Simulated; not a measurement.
**Ta$_{2}$N: a changed input and its effect**

System: Ta$_{2}$N (P-31m, 9 atoms in the cell).
Method of run 1: DFT PBEsol, scalar-relativistic, plane waves, PAW, no spin polarisation.

The structure derives from a Materials Project entry. Text and figures count atoms from 1; the logs count them from 0 in places.

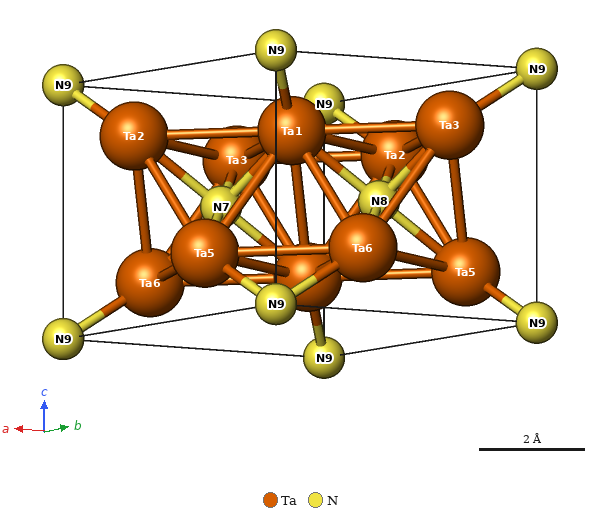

**Figure 1.** The input geometry (ball-and-stick view of the cell of the calculation, seen at an oblique angle; atoms are numbered from 1 in the order of the input). An atom can appear more than once, as a periodic image. Near neighbours in the periodic cell (some may lie outside the picture): Ta has 3 N at 2.15 to 2.16 Å and 12 Ta at 3.00 to 3.07 Å; N has 6 Ta at 2.15 to 2.16 Å.

**Input file, run 1**
```yaml
crystal:
  lattice:
    - [5.2965720514, 0.0, 0.0]
    - [-2.6482860257, 4.5869659495, 0.0]
    - [0.0, 0.0, 4.9391825701]
  atoms:
    - { symbol: Ta, position: [0.66636167, 0.66636167, 0.75361826] }
    - { symbol: Ta, position: [0.0, 0.33363833, 0.75361826] }
    - { symbol: Ta, position: [0.33363833, 0.0, 0.75361826] }
    - { symbol: Ta, position: [0.33363833, 0.33363833, 0.24638174] }
    - { symbol: Ta, position: [0.0, 0.66636167, 0.24638174] }
    - { symbol: Ta, position: [0.66636167, 0.0, 0.24638174] }
    - { symbol: "N", position: [0.66666667, 0.33333333, 0.5] }
    - { symbol: "N", position: [0.33333333, 0.66666667, 0.5] }
    - { symbol: "N", position: [0.0, 0.0, 0.0] }
basis:
  ecutwfc: 420
kpoints:
  mp_grid: { grid: [6, 6, 4] }
hamiltonian:
  xc: pbesol
scf:
  occupations: { method: gaussian, width: 0.1 }
output:
  forces: true
  stress: true
  eigenvalues: true
```

Command:
```bash
dft run input.yaml --threads 2 --pin off --max-ram 5120MiB --backend cpu --events-out ev --progress --plain --runs-dir out
```

Hardware: 2 threads of Arm Neoverse V1, 24 GiB of memory available, shared host.

**Output, shortened to warnings, some set-up lines, iterations and results (run 1)**
```
Basis set: ecut = 420 eV, 2351 PW (Γ), exchange–correlation on 72×72×72 points (8 copies of the dense FFT grid, shifted against one another)
Symmetry: 12 space group operations
k-points: 24 of 144
Initial density: superposition of atomic densities (neutral atoms: chi_scale 0, normalization atom), corrected by the library's trained network
[...]
SCF iter   1: F=—  HF=-59983.960194 eV  |F-HF|=—  |Δ(HF+E_count)|=         —  Δρ=9.25e-3  dr2=8.52e-2  ethr=1.77e-3  ⟨swp⟩=6.2  Hψ=5313  notcnv=0
SCF iter   2: F=—  HF=-59983.944069 eV  |F-HF|=—  |Δ(HF+E_count)|=   1.61e-2  Δρ=3.81e-3  dr2=1.57e-2  ethr=9.16e-5  ⟨swp⟩=2.0  Hψ=1945  notcnv=0
SCF iter   3: F=—  HF=-59983.942323 eV  |F-HF|=—  |Δ(HF+E_count)|=   1.75e-3  Δρ=1.83e-3  dr2=4.64e-3  ethr=1.69e-5  ⟨swp⟩=1.0  Hψ=1280  notcnv=0
SCF iter   4: F=—  HF=-59983.941314 eV  |F-HF|=—  |Δ(HF+E_count)|=   1.01e-3  Δρ=2.57e-4  dr2=9.76e-5  ethr=4.99e-6  ⟨swp⟩=2.0  Hψ=1534  notcnv=0
SCF iter   5: F=—  HF=-59983.941316 eV  |F-HF|=—  |Δ(HF+E_count)|=   2.50e-6  Δρ=7.78e-5  dr2=6.21e-6  ethr=1.05e-7  ⟨swp⟩=2.0  Hψ=1796  notcnv=0
SCF iter   6: F=—  HF=-59983.941315 eV  |F-HF|=—  |Δ(HF+E_count)|=   1.02e-6  Δρ=2.61e-5  dr2=8.60e-7  ethr=6.68e-9  ⟨swp⟩=2.0  Hψ=1815  notcnv=0
SCF iter   7: F=-59983.941315 eV  HF=-59983.941315 eV  |F-HF|=5.99e-8  |Δ(HF+E_count)|=   1.66e-7  Δρ=7.70e-6  dr2=9.07e-8  ethr=1.08e-10  ⟨swp⟩=10.1  Hψ=5766  notcnv=0
SCF 1 converged in 7 iterations: F = -59983.941315 eV  dr2 = 9.07e-8
SCF converged after 7 iterations
Free energy (F): -59983.941315 eV
Harris-Foulkes:  -59983.941315 eV  (|F-HF|=5.99e-8)
Internal energy: -59983.929947 eV  (E = F + TS)
E sigma→0 (E₀):  -59983.935631 eV
Entropy (-TS):   -0.011368 eV (-1.263 meV/atom)
Fermi energy:    19.658510 eV
--- Per-component energies (eV) ---
  E_band       = -515.320982
  E_kinetic    = 2596.058308
  E_local      = -3654.481683  (includes V_loc(G=0)·N_el)
  E_nonlocal   = 238.410334
  E_hartree    = 1256.012497
  E_xc         = -1484.720231
  E_vxc        = -1456.493842  (∫ρ·V_xc dr)
  E_paw        = -50003.844901  (= ΣΔE_a)
  E_vpaw       = -750.838239  (= ΣTr[D̂ρ^β])
  E_aug_tail   = 0.001213  (compensation charges beyond the density's cutoff)
  E_ewald      = -8932.731658
  E_core_change = 1.366175  (= ΣΔE_core)
  E_smearing   = -0.011368  (= −TS)
  E_closure    = 0.000000  (closes the sum)
  Σ components = -59983.941315   (vs F -59983.941315, Δ=0.00e0)
--- Forces (eV/Å), atoms counted from 1 ---
  atom   1  Ta     0.01728282     0.02993472    -0.10620178
  atom   2  Ta     0.01728282    -0.02993472    -0.10620178
  atom   3  Ta    -0.03456563    -0.00000000    -0.10620178
  atom   4  Ta    -0.01728282    -0.02993472     0.10620178
  atom   5  Ta    -0.01728282     0.02993472     0.10620178
  atom   6  Ta     0.03456563     0.00000000     0.10620178
  atom   7  N     -0.00000000     0.00000000    -0.00000000
  atom   8  N     -0.00000000    -0.00000000     0.00000000
  atom   9  N      0.00000000    -0.00000000     0.00000000
  max |Σ_I F_I| component: 2.78e-17 eV/Å
--- Stress (GPa, compression-positive) ---
       -5.206506      -0.000000      -0.000000
       -0.000000      -5.206506       0.000000
       -0.000000      -0.000000      -5.614770
  P = ⅓ Tr σ = -5.3426 GPa (-53.426 kbar)
```

For run 2 the input was changed thus:
```diff
-  mp_grid: { grid: [6, 6, 4] }
+  mp_grid: { grid: [12, 12, 8] }
+  populations: true
```

How does run 2 compare with run 1?

The free energy of run 2 is 4.4 meV per atom higher, which measures how much it depends on this numerical setting. The largest force goes from 0.112 to 0.137 eV/Å. The number of SCF iterations is the same. The irreducible k-points go from 24 to 131. On the same kind of shared host run 2 took about 5.8 times as long.

**Output, shortened to warnings, some set-up lines, iterations and results (run 2)**
```
Basis set: ecut = 420 eV, 2351 PW (Γ), exchange–correlation on 72×72×72 points (8 copies of the dense FFT grid, shifted against one another)
Symmetry: 12 space group operations
k-points: 131 of 1152
Initial density: superposition of atomic densities (neutral atoms: chi_scale 0, normalization atom), corrected by the library's trained network
[...]
SCF iter   1: F=—  HF=-59983.921533 eV  |F-HF|=—  |Δ(HF+E_count)|=         —  Δρ=9.40e-3  dr2=8.96e-2  ethr=1.77e-3  ⟨swp⟩=6.4  Hψ=29108  notcnv=0
SCF iter   2: F=—  HF=-59983.904505 eV  |F-HF|=—  |Δ(HF+E_count)|=   1.70e-2  Δρ=3.83e-3  dr2=1.66e-2  ethr=9.64e-5  ⟨swp⟩=2.0  Hψ=10640  notcnv=0
SCF iter   3: F=—  HF=-59983.902557 eV  |F-HF|=—  |Δ(HF+E_count)|=   1.95e-3  Δρ=1.86e-3  dr2=5.02e-3  ethr=1.79e-5  ⟨swp⟩=1.1  Hψ=6993  notcnv=0
SCF iter   4: F=—  HF=-59983.901424 eV  |F-HF|=—  |Δ(HF+E_count)|=   1.13e-3  Δρ=2.67e-4  dr2=1.03e-4  ethr=5.40e-6  ⟨swp⟩=2.0  Hψ=8369  notcnv=0
SCF iter   5: F=—  HF=-59983.901403 eV  |F-HF|=—  |Δ(HF+E_count)|=   2.10e-5  Δρ=9.34e-5  dr2=9.15e-6  ethr=1.11e-7  ⟨swp⟩=2.0  Hψ=9922  notcnv=0
SCF iter   6: F=—  HF=-59983.901426 eV  |F-HF|=—  |Δ(HF+E_count)|=   2.36e-5  Δρ=2.54e-5  dr2=7.28e-7  ethr=9.84e-9  ⟨swp⟩=2.0  Hψ=9897  notcnv=0
SCF iter   7: F=-59983.901426 eV  HF=-59983.901426 eV  |F-HF|=3.03e-8  |Δ(HF+E_count)|=   1.31e-7  Δρ=5.98e-6  dr2=5.36e-8  ethr=1.08e-10  ⟨swp⟩=11.5  Hψ=29143  notcnv=0
SCF 1 converged in 7 iterations: F = -59983.901426 eV  dr2 = 5.36e-8
SCF converged after 7 iterations
Free energy (F): -59983.901426 eV
Harris-Foulkes:  -59983.901426 eV  (|F-HF|=3.03e-8)
Internal energy: -59983.887643 eV  (E = F + TS)
E sigma→0 (E₀):  -59983.894534 eV
Entropy (-TS):   -0.013783 eV (-1.531 meV/atom)
Fermi energy:    19.710781 eV
--- Per-component energies (eV) ---
  E_band       = -515.114523
  E_kinetic    = 2596.159621
  E_local      = -3654.715397  (includes V_loc(G=0)·N_el)
  E_nonlocal   = 238.439617
  E_hartree    = 1256.180304
  E_xc         = -1484.725563
  E_vxc        = -1456.500253  (∫ρ·V_xc dr)
  E_paw        = -50003.861954  (= ΣΔE_a)
  E_vpaw       = -750.858991  (= ΣTr[D̂ρ^β])
  E_aug_tail   = 0.001213  (compensation charges beyond the density's cutoff)
  E_ewald      = -8932.731658
  E_core_change = 1.366175  (= ΣΔE_core)
  E_smearing   = -0.013783  (= −TS)
  E_closure    = -0.000000  (closes the sum)
  Σ components = -59983.901426   (vs F -59983.901426, Δ=0.00e0)
--- Forces (eV/Å), atoms counted from 1 ---
  atom   1  Ta     0.01412282     0.02446144    -0.13451368
  atom   2  Ta     0.01412282    -0.02446144    -0.13451368
  atom   3  Ta    -0.02824564    -0.00000000    -0.13451368
  atom   4  Ta    -0.01412282    -0.02446144     0.13451368
  atom   5  Ta    -0.01412282     0.02446144     0.13451368
  atom   6  Ta     0.02824564     0.00000000     0.13451368
  atom   7  N      0.00000000     0.00000000    -0.00000000
  atom   8  N      0.00000000    -0.00000000     0.00000000
  atom   9  N      0.00000000     0.00000000     0.00000000
  max |Σ_I F_I| component: 1.11e-16 eV/Å
--- Stress (GPa, compression-positive) ---
       -5.349993      -0.000000      -0.000000
       -0.000000      -5.349993       0.000000
       -0.000000       0.000000      -5.181341
  P = ⅓ Tr σ = -5.2938 GPa (-52.938 kbar)
--- Löwdin populations: 9 sites ---
  site symbol       q [e]
     0     Ta     12.5926
     1     Ta     12.5926
     2     Ta     12.5926
     3     Ta     12.5926
     4     Ta     12.5926
     5     Ta     12.5926
     6      N      5.6171
     7      N      5.6171
     8      N      5.5832
  spilling = 0.006744 (of n_electrons = 93.000000)
```

**The two runs side by side**

| quantity | run 1 | run 2 |
| --- | --- | --- |
| outcome | converged | converged |
| free energy per atom (eV) | −6664.8824 | −6664.8779 |
| energy per atom, smearing taken to zero (eV) | −6664.8817 | −6664.8772 |
| gap on the mesh (eV) | 0.00 | 0.00 |
| pressure (GPa) | −5.34 | −5.29 |
| largest force (eV/Å) | 0.112 | 0.137 |
| SCF iterations | 7 | 7 |
| irreducible k-points | 24 | 131 |
| plane waves at Γ | 2351 | 2351 |
| wall time (shared host) | 6.7 s | 39 s |

For both runs: Spin–orbit coupling is left out, which matters for Ta. The cell holds an odd number of electrons but the run has no spin polarisation. The cell is under a tension of 5.3 GPa at this level, so it is not at its volume of zero pressure.
